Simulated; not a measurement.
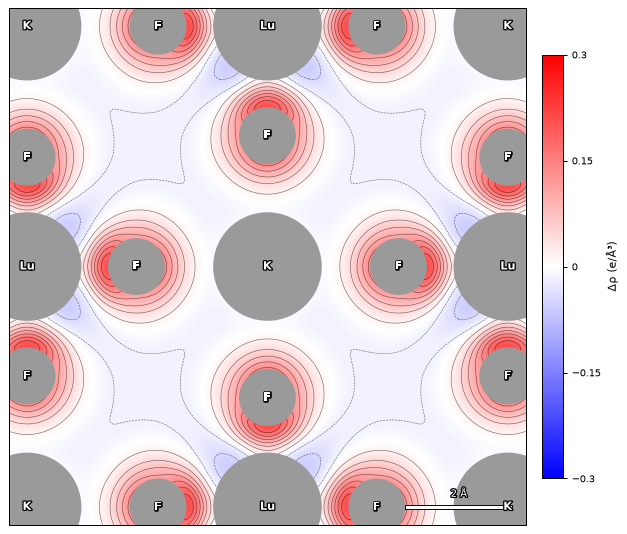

Figure 1: K$_{3}$LuF$_{6}$. Density of the crystal less the sum of free-atom densities: a map on the (010) plane of the conventional cell, with grey discs over the atomic cores. Cores are masked to 1.0 Å (K), 1.0 Å (Lu) and 0.6 Å (F).

Space group Fm-3m; not relaxed (largest force 0.4 eV/Å). The cell comes from a database of computed structures, not from a measurement.

All numbers below come from DFT PBE, scalar-relativistic, plane waves, PAW.

In a PAW calculation such maps are meaningful between the atoms, not at the nuclei.

**Read the map: where is density gained and where lost?**

F–Lu (2.11 Å): Δρ is +0.03 e/Å³ at the midpoint (close to a masked core, so read it with care).
- F–K (2.54 Å): Δρ is about zero at the midpoint (close to a masked core, so read it with care).
- Over the whole cell, outside the masked cores, the largest gain lies at the edge of the masked core of F, and the largest loss, 0.07 e/Å³, lies 1.2 Å from a lutetium nucleus and 1.6 Å from a fluorine one.
- The rearranged charge, half the integral of |Δρ|, is about 0.23 e an atom.
- Bader charges: K +0.90, Lu +2.26 and F −0.83 e.

**Metal or insulator at this level?**

It is gapped, with a Kohn–Sham gap of 4.8 eV on the k-point mesh.

The run took 98 s on 1 thread of Arm Neoverse N1, on a shared host, peak memory 0.49 GiB.
